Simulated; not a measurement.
The structure in question:

```cif
data_structure
_symmetry_space_group_name_H-M 'P 1'
_symmetry_Int_Tables_number 1
_cell_length_a 3.1840
_cell_length_b 3.1840
_cell_length_c 3.1522
_cell_angle_alpha 90.000
_cell_angle_beta 90.000
_cell_angle_gamma 90.000
_cell_volume 31.96
loop_
_atom_site_label
_atom_site_type_symbol
_atom_site_fract_x
_atom_site_fract_y
_atom_site_fract_z
_atom_site_occupancy
Nb1 Nb 0.00000 0.00000 0.00000 1
Ru1 Ru 0.50000 0.50000 0.50000 1
```

Question: What would you see if this were drawn?

Answer: It has the composition NbRu. Strictly the space group is P4/mmm (No. 123, within 0.01 Å). It is a distorted form of a primitive cubic structure, space group Pm-3m (No. 221) within 0.25 Å: caesium chloride (CsCl, B2) type. There are 2 atoms in the cell: 1 Nb, 1 Ru. Nb is coordinated by eight Ru in a cubic arrangement at 2.75 Å. Each Ru atom is coordinated by eight Nb in a cubic arrangement at 2.75 Å. Not all metal-metal contacts are counted. The bonds build a three-dimensional framework.

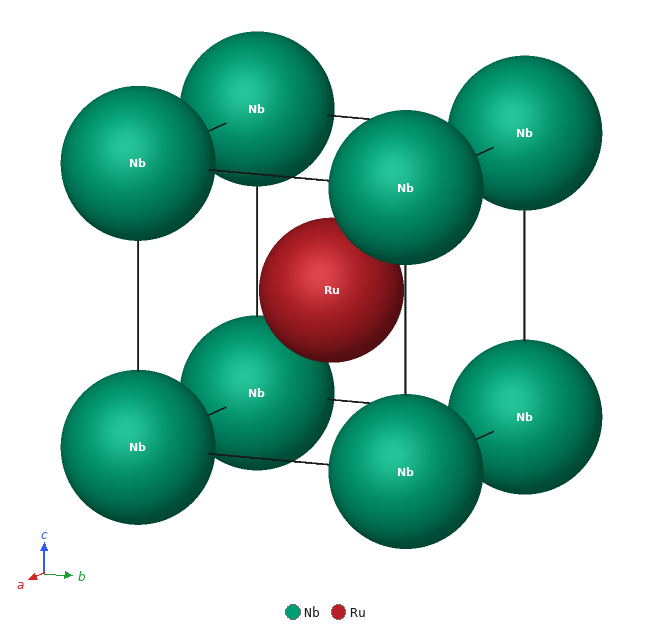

Structure drawing (spheres-only), viewed slightly off an axis. Lines trace the edges of the unit cell. Colours: niobium teal, ruthenium red.

The cell started as a structure as deposited in the Crystallography Open Database. The cell was then strained or its atoms displaced on purpose. It was run through an electronic-structure code as a DFT input.

At this level of theory the cell isn't at rest (stretched, at -8 GPa), so its distances can differ from those at equilibrium, the more so the softer the solid.

Cost: the run behind this (2 atoms in its input) took 3.6 s on one thread of Intel Xeon 6975P-C (Granite Rapids), with a peak memory of 0.48 GiB. Launch command: `dft run input.yaml --threads 1 --pin off --max-ram 3072MiB --backend cpu --events-out ev --progress --plain --runs-dir out`. The host was shared, and the program was a development build.
